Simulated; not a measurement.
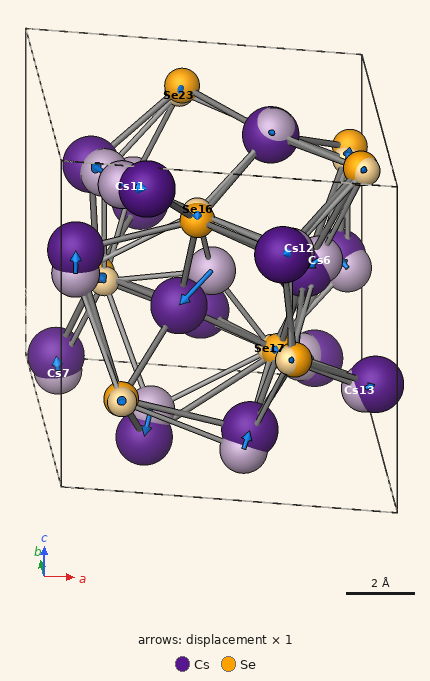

A relaxation of a defect cell of composition Cs$_{15}$Se$_{8}$ (cell charge −1) (started half-way along a vacancy jump, in the symmetry of that start). The starting structure is drawn faded, the final one solid; blue arrows show the displacements, at their true length.

The picture is a ball-and-stick view of the cell of the calculation (origin shifted), seen from a free direction.

Method: DFT PBE, scalar-relativistic, plane waves, PAW.

The input:
```yaml
crystal:
  lattice:
    - [6.04812042, 0.0, -8.2163365471]
    - [6.04812042, 0.0, 8.2163365471]
    - [0.0, -10.5246723976, 0.0]
  atoms:
    - { symbol: Cs, position: [0.75, 0.75, 0.0] }
    - { symbol: Cs, position: [-0.0625, -0.1875, 0.4165182872] }
    - { symbol: Cs, position: [0.25, 0.25, 0.0] }
    - { symbol: Cs, position: [0.5, 0.5, 0.5] }
    - { symbol: Cs, position: [1.0, 0.5, 0.0] }
    - { symbol: Cs, position: [0.25, 0.75, 0.5] }
    - { symbol: Cs, position: [0.5, 0.0, 0.0] }
    - { symbol: Cs, position: [0.75, 0.25, 0.5] }
    - { symbol: Cs, position: [0.125, 0.875, 0.8330365743] }
    - { symbol: Cs, position: [0.375, 0.125, 0.3330365743] }
    - { symbol: Cs, position: [0.625, 0.375, 0.8330365743] }
    - { symbol: Cs, position: [0.125, 0.375, 0.6669634257] }
    - { symbol: Cs, position: [0.375, 0.625, 0.1669634257] }
    - { symbol: Cs, position: [0.625, 0.875, 0.6669634257] }
    - { symbol: Cs, position: [0.875, 0.125, 0.1669634257] }
    - { symbol: Se, position: [0.875, 0.625, 0.6658965448] }
    - { symbol: Se, position: [0.125, 0.875, 0.1658965448] }
    - { symbol: Se, position: [0.375, 0.125, 0.6658965448] }
    - { symbol: Se, position: [0.625, 0.375, 0.1658965448] }
    - { symbol: Se, position: [0.125, 0.375, 0.3341034552] }
    - { symbol: Se, position: [0.375, 0.625, 0.8341034552] }
    - { symbol: Se, position: [0.625, 0.875, 0.3341034552] }
    - { symbol: Se, position: [0.875, 0.125, 0.8341034552] }
total_charge: -1
basis:
  ecutwfc: 420
kpoints:
  mp_grid: { grid: [2, 2, 2] }
hamiltonian:
  xc: pbe
scf:
  occupations: { method: gaussian, width: 0.05 }
output:
  forces: true
  stress: true
  eigenvalues: true
  write_density: true
  write_potential: true
  elf: true
  volumetric_format: npy
relax:
  adjacent_minimum: "off"
  f_tol: 0.02
  max_steps: 60
  escape_saddle: false
```

Launched with:
```bash
dft run input.yaml --threads 4 --pin off --max-ram 9216MiB --backend cpu --events-out ev --progress --plain --runs-dir out
```

Atoms of which element are displaced furthest, and by how much?

Caesium: up to 1.50 Å, against 0.52 Å for selenium.

What happened in the run?

After 17 accepted moves (18 points after the start) the energy has fallen by 1.308 eV per cell of the calculation. The largest force component goes from 0.81 to 0.015 eV/Å. 1 step only repeated the SCF at the same geometry. Cs2 moves most: 1.50 Å along [−3 −3 −2]. By element the largest moves are Cs 1.50 Å, Se 0.52 Å. The lattice vectors keep their values. Some distances before and after: Cs2–Se19 5.347 → 3.675 Å, Cs8–Se23 4.072 → 5.307 Å, Cs11–Se21 4.108 → 5.300 Å, Cs15–Se19 4.108 → 5.237 Å. New near contacts form: Cs2–Se19 (5.35 → 3.67 Å). Near contacts open: Cs8–Se23 (4.07 → 5.31 Å). Bond angles that change, for instance: Se19–Cs1–Se23 180.0° → 150.5°, Se16–Cs2–Se17 142.6° → 115.7°, Se16–Cs8–Se22 180.0° → 153.5°.

Limits of the set-up: the cell is charged, on a uniform background, and energies carry no finite-size correction.

Cost: the PBE relaxation behind this (23 atoms in its input) took 11 min of wall time on 4 threads of Arm Neoverse V1, with a peak memory of 3.8 GiB. The host was shared with other jobs. The program was a development build.
